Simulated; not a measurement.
Consider this structure.

```
CELL_PARAMETERS angstrom
3.82000 0.00000 0.00000
-1.91000 3.30822 0.00000
0.00000 0.00000 6.19000
ATOMIC_POSITIONS crystal
Mn 0.00000 0.00000 0.00000
Br 0.33333 0.66667 0.25000
Br 0.66667 0.33333 0.75000
```

### Summarise the structure in words.

The solid is MnBr2. It is primitive hexagonal, space group P-3m1 (No. 164). The structure is of the kind named cadmium iodide (CdI₂, 1T) type. In the cell are 1 Mn, 2 Br, which makes 1 formula unit. Around each Mn lie six Br in an octahedral arrangement at 2.69 Å. The coordination shell of Br holds three Mn in a trigonal pyramidal arrangement at 2.69 Å. The contacts within bonding distance build MnBr2 layers parallel to (001).

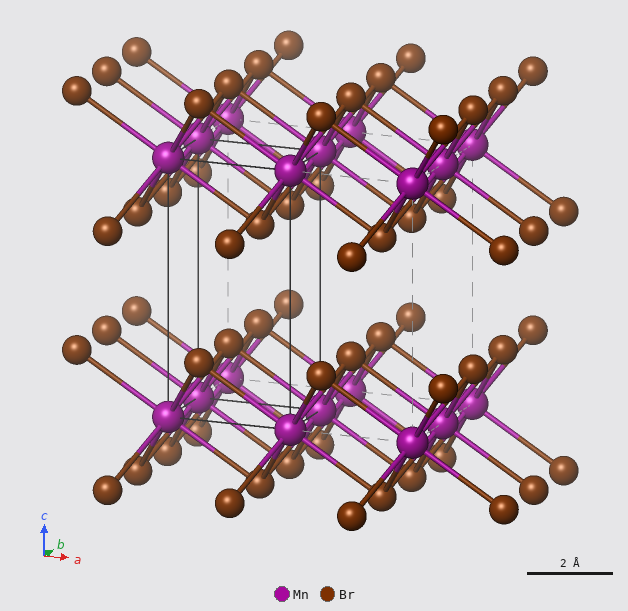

Ball-and-stick representation of a periodic structure, projected slightly off an axis. The solid frame is a single conventional unit cell within a 2×2×1 block. A few atoms beyond the faces are included. Colours: manganese pink, bromine brown.

Its origin is a structure based on an entry of the Crystallography Open Database. Earlier steps of the study may have refined or changed the cell and positions. A calculation with the program used it as input.

Time and hardware: the r2SCAN single point behind this (3 atoms in its input) took 5.9 s (wall time) on 2 threads of Intel Xeon Platinum 8581C (Emerald Rapids), with a peak memory of 0.63 GiB. The host was shared, so the time is rough. The program was a development build.
